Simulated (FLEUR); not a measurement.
# Energy of Cr along an even scaling of the cell

System: Cr (1 atom in the cell).
Method: Kohn-Sham DFT of a periodic cell, LDA, all-electron, spin-polarised (FLEUR MaX-R8.1 (later development tree)).

The 5 runs differ only in the geometry, by an even scaling of the cell at fixed fractional positions. The structure derives from a Materials Project entry.

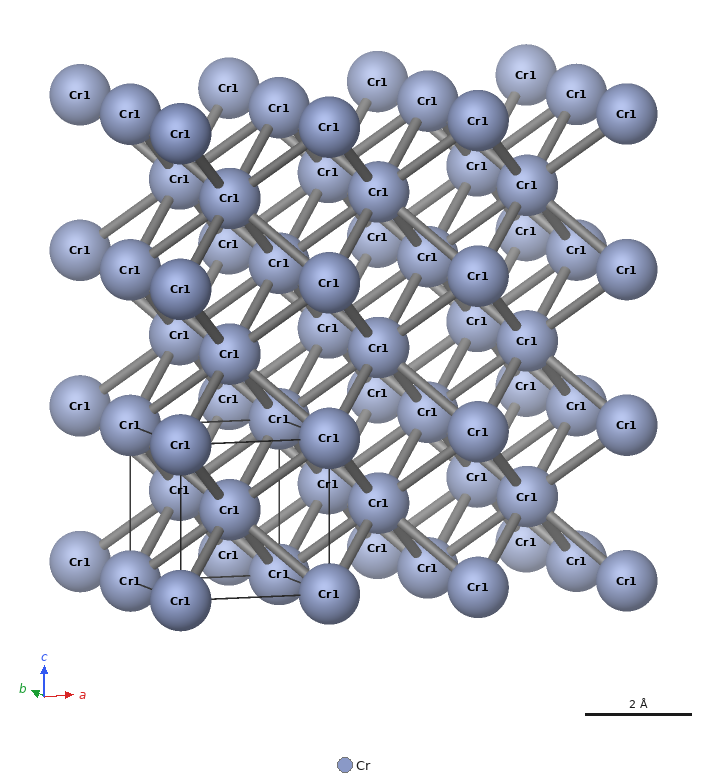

Figure 1. The structure of run 3 (ball-and-stick view of the cell 2 times as large as that of the calculation, set on its symmetry axes, repeated 3 × 2 × 3, seen slightly off an axis; atoms are numbered from 1 in the order of the input). An atom can appear more than once, as a periodic image.

### Input of run 3
```
<?xml version="1.0" encoding="UTF-8" standalone="no"?>
<fleurInput fleurInputVersion="0.39">
   <comment>
      Cr                                                                                                  
   </comment>
   <calculationSetup>
      <cutoffs Kmax="4.45" Gmax="13.8" GmaxXC="13.8" numbands="0"/>
      <scfLoop itmax="60" minDistance="0.00001" maxIterBroyd="15" imix="Anderson" alpha="0.05" precondParam="0.0" spinf="2.0" sdNocoIR="T"/>
      <coreElectrons ctail="T" frcor="F" kcrel="0" coretail_lmax="0"/>
      <xcFunctional name="vwn" relativisticCorrections="F"/>
      <magnetism jspins="2"/>
      <soc l_soc="F" theta="0.0" phi="0.0" spav="F"/>
      <expertModes spex="0" secvar="F"/>
      <geometryOptimization l_f="F" forcealpha="1.0" forcemix="BFGS" epsdisp="0.00001" epsforce="0.00001"/>
      <ldaU l_linMix="F" mixParam="0.05" spinf="1.0"/>
   </calculationSetup>
   <cell>
      <bzIntegration valenceElectrons="14.0" mode="hist" fermiSmearingEnergy="0.00183747">
         <kPointListSelection listName="default-1"/>
         <!-- k-points included here -->
         <xi:include xmlns:xi="http://www.w3.org/2001/XInclude" href="kpts.xml"> </xi:include>
      </bzIntegration>
      <!-- symmetry operations included here -->
      <xi:include xmlns:xi="http://www.w3.org/2001/XInclude" href="sym.xml"> </xi:include>
      <bulkLattice scale="1.0000000000">
         <bravaisMatrix>
            <row-1>   -2.8052033364147673     2.8052033364147673     2.8052033364147673</row-1>
            <row-2>    2.8052033364147673    -2.8052033364147673     2.8052033364147673</row-2>
            <row-3>    2.8052033364147673     2.8052033364147673    -2.8052033364147673</row-3>
         </bravaisMatrix>
      </bulkLattice>
   </cell>
   <atomSpecies>
      <species name="Chromium (3.000" element="Cr" atomicNumber="24">
         <mtSphere radius="2.2" gridPoints="745" logIncrement="0.016"/>
         <atomicCutoffs lmax="9" lnonsphr="9"/>
         <electronConfig flipSpins="F">
            <coreConfig>(1s1/2) (2s1/2) (2p1/2) (2p3/2)</coreConfig>
            <valenceConfig>(3s1/2) (3p1/2) (3p3/2) (4s1/2) (3d3/2) (3d5/2)</valenceConfig>
            <stateOccupation state="(4s1/2)" spinUp="0.5" spinDown="0.5"/>
            <stateOccupation state="(3d3/2)" spinUp="1.0" spinDown="1.0"/>
            <stateOccupation state="(3d5/2)" spinUp="3.0" spinDown="0.0"/>
         </electronConfig>
         <energyParameters s="4" p="4" d="3" f="4"/>
         <lo type="SCLO" l="0" n="3" eDeriv="0"/>
         <lo type="SCLO" l="1" n="3" eDeriv="0"/>
         <lo type="SCLO" l="1" n="3" eDeriv="1"/>
         <lo type="SCLO" l="2" n="3" eDeriv="2"/>
         <lo type="SCLO" l="3" n="4" eDeriv="2"/>
      </species>
   </atomSpecies>
   <atomGroups>
      <atomGroup species="Chromium (3.000">
         <relPos label="                   1">.0000000000 .0000000000 .0000000000</relPos>
         <force calculate="T" relaxXYZ="TTT"/>
      </atomGroup>
   </atomGroups>
   <output dos="F" band="F" slice="F">
      <checks vchk="F" cdinf="F"/>
      <bandDOS minEnergy="-.5*Htr" maxEnergy="0.5*Htr" sigma="0.015" storeEVData="T"/>
      <vacuumDOS vacdos="F" integ="F" star="F" nstars="0" locx1="0.0" locy1="0.0" locx2="0.0" locy2="0.0" nstm="0" tworkf="0.0"/>
      <unfoldingBand unfoldBand="F" supercellX="1" supercellY="1" supercellZ="1"/>
      <plotting iplot="0" polar="F">
         <plot TwoD="T" vec1="  1.0  0.0  0.0" vec2="  0.0  1.0  0.0" vec3="  0.0  0.0  1.0" zero="  0.0  0.0  0.0" file="plot"/>
      </plotting>
      <chargeDensitySlicing numkpt="0" minEigenval="0.0" maxEigenval="0.0" nnne="0" pallst="F"/>
      <specialOutput eonly="F"/>
      <moessbauerParams electricFieldGradient="T" isomerShift="T" coreHyperfine="T" valenceHyperfine="T"/>
      <magneticCircularDichroism mcd="F" energyLo="-10.0" energyUp="0.0"/>
   </output>
  <!-- We include the file relax.xml here to enable relaxations (see documentation) -->
  <xi:include xmlns:xi="http://www.w3.org/2001/XInclude" href="relax.xml"> <xi:fallback/> </xi:include>
</fleurInput>
```

Command:
```bash
inpgen -f crystal.txt -profile fastHighL; fleur_MPI
```

Run 4 has the same physical settings and fractional positions; its lattice vectors (Å) are:
```
  -1.503984    1.503984    1.503984
   1.503984   -1.503984    1.503984
   1.503984    1.503984   -1.503984
```

### Results, with one run withheld

| run | volume per atom (Å³) | free energy per atom, from the lowest run given (meV) |
| --- | --- | --- |
| 1 | 12.299 | 0.00 |
| 2 | 12.561 | 50.88 |
| 3 | 13.084 | 167.20 |
| 4 | 13.608 | ? |
| 5 | 13.870 | 369.42 |

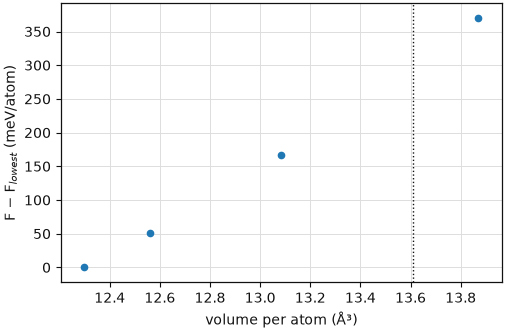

Figure 2. Free energy per atom of the runs given; the dotted line marks run 4.

What should run 4 give?

A quadratic polynomial in V^(−2/3) (the Birch–Murnaghan form), fitted to the 4 runs given, misses them by at most 0.13 meV per atom. With x = V^(−2/3) − 0.18152 Å⁻², it reads F = 131.26 − 24472 x + 5.1223e+05 x² (meV per atom). At run 4 it gives 298.88 meV per atom, and the run itself gives 298.95. The fit has no minimum inside this range.

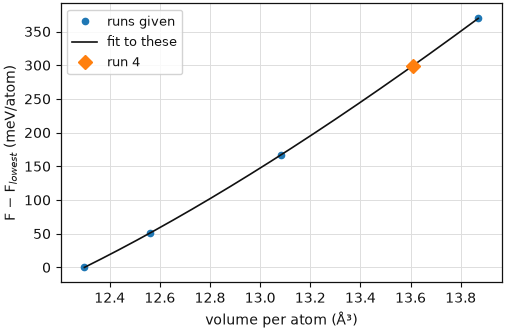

Figure 3. The fit and the withheld run.

### Output (run 4)
```
Welcome to FLEUR        (www.flapw.de)
      MaX-Release 8.1          (www.max-centre.eu)

 ========== k-point set info ==========
 Selected k-point list: default-1
 k-point list type: mesh
 12 x 12 x 12
 Number of k points: 72

 ------------Calculation Setup---------------------------
 Number of MPI-tasks      :            1
 Number of PE/node        :            1
 Number of OMP-threads    :            1
 Most efficient MPI parallelization for:
           1           2           3           4           6           8           9          12          18          24          36          72
 Additional eigenvalue parallelization possible
 Number of basis functions:          183
 Approximate size of matrices (H+S) per k-point:         0.000 GB
 --------------------------------------------------------

 Iteration:     1   Distance:      47.63418564 me/bohr^3

 Iteration:     2   Distance:      44.49872034 me/bohr^3

 Iteration:     3   Distance:      18.60188669 me/bohr^3

 Iteration:     4   Distance:      36.40906332 me/bohr^3

 Iteration:     5   Distance:      36.05851219 me/bohr^3

 Iteration:     6   Distance:      34.48911499 me/bohr^3

 Iteration:     7   Distance:       9.99378309 me/bohr^3

 Iteration:     8   Distance:       3.58920814 me/bohr^3

 Iteration:     9   Distance:       6.15191360 me/bohr^3

 Iteration:    10   Distance:       5.09432143 me/bohr^3

 Iteration:    11   Distance:       0.81426936 me/bohr^3

 Iteration:    12   Distance:       1.28703479 me/bohr^3

 Iteration:    13   Distance:       1.35703664 me/bohr^3

 Iteration:    14   Distance:       0.07844498 me/bohr^3

 Iteration:    15   Distance:       0.13997599 me/bohr^3

 Iteration:    16   Distance:       0.13444712 me/bohr^3

 Iteration:    17   Distance:       0.07082739 me/bohr^3

 Iteration:    18   Distance:       0.00962789 me/bohr^3

 Iteration:    19   Distance:       0.00699594 me/bohr^3

 Iteration:    20   Distance:       0.00259716 me/bohr^3

 Iteration:    21   Distance:       0.00038381 me/bohr^3

 Iteration:    22   Distance:       0.00034077 me/bohr^3

 Iteration:    23   Distance:       0.00004053 me/bohr^3

 Iteration:    24   Distance:       0.00000820 me/bohr^3

 ********************************************************************
 Run finished successfully
 Stop message:
   all done
 ********************************************************************
```

Run times: 5 timed runs behind this (LDA equation of state) needed 46 to 58 s of wall time each (median 53 s), on one thread of Arm Neoverse N1. The hosts were shared with other jobs, which can slow a run.
